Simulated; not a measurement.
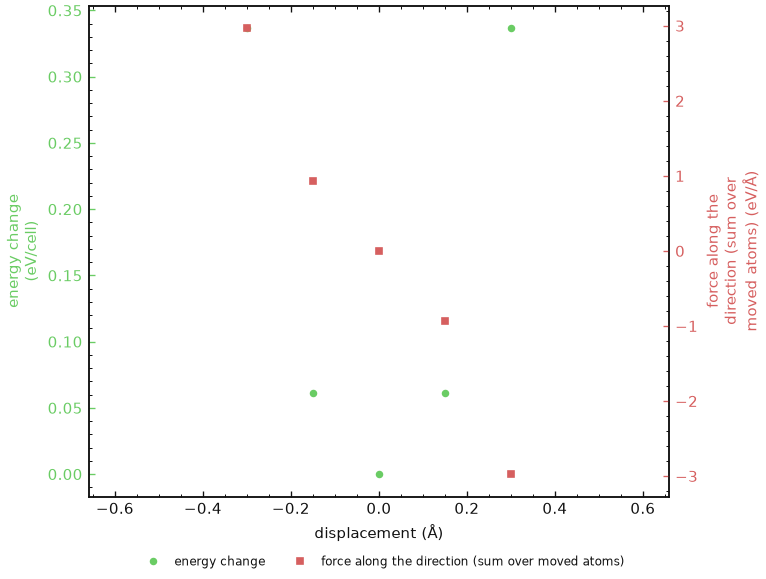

The plot gives the computed energy change and force along the direction (sum over moved atoms) against displacement for TaN, space group Fm-3m (No. 225).

Starting cell:
```yaml
crystal:
  lattice:
    - [4.41727, 0.00000, 0.00000]
    - [0.00000, -4.41727, 0.00000]
    - [0.00000, 0.00000, -4.41727]
  atoms:
    - { symbol: Ta, position: [0.50000, 0.00000, 0.00000] }
    - { symbol: Ta, position: [0.00000, 0.50000, 0.00000] }
    - { symbol: Ta, position: [0.00000, 0.00000, 0.50000] }
    - { symbol: Ta, position: [0.50000, 0.50000, 0.50000] }
    - { symbol: N, position: [0.00000, 0.00000, 0.00000] }
    - { symbol: N, position: [0.50000, 0.50000, 0.00000] }
    - { symbol: N, position: [0.50000, 0.00000, 0.50000] }
    - { symbol: N, position: [0.00000, 0.50000, 0.50000] }
```

Calculation: one atom of a crystal moved along a line, all else fixed, by plane-wave density functional theory with PAW datasets, free energies less that of the undisturbed cell; scalar-relativistic. Level: PBE, no spin polarisation.

- wave cutoff: 420 eV
- k mesh: 14×14×14
- occupations: Gaussian
- smearing width: 0.15 eV
- k shift: (0, 0, 0) (mesh steps)
- start: relaxed
- moved atom: 1
- direction: (0.7071, 0.7071, 0) (Cartesian unit vector)

The points at displacement −0.45, −0.15, 0.3 and 0.6 follow from computed ones by symmetry.

The points at displacement −0.600 Å, −0.450 Å, 0.450 Å, 0.525 Å and 0.600 Å are left out of the plot. What values does the calculation give there?

```json
{"displacement (Å)": "-0.600", "energy change (eV/cell)": "2.30", "force along the direction (sum over moved atoms) (eV/Å)": "11.0"}
{"displacement (Å)": "-0.450", "energy change (eV/cell)": "1.02", "force along the direction (sum over moved atoms) (eV/Å)": "6.3"}
{"displacement (Å)": "0.450", "energy change (eV/cell)": "1.02", "force along the direction (sum over moved atoms) (eV/Å)": "-6.3"}
{"displacement (Å)": "0.525", "energy change (eV/cell)": "1.57", "force along the direction (sum over moved atoms) (eV/Å)": "-8.5"}
{"displacement (Å)": "0.600", "energy change (eV/cell)": "2.30", "force along the direction (sum over moved atoms) (eV/Å)": "-11.0"}
```

Cost: 6 of the runs behind this (PBE single point; inputs of 8 atoms) needed 8.5 to 48 s of wall time each (median 43 s), on one thread of AMD EPYC 9R45 (Zen 5). Launch command: `dft run input.yaml --threads 1 --pin off --max-ram 2560MiB --backend cpu --events-out ev --progress --plain --runs-dir out`. The hosts were shared, so the times are rough. The program was a development build.
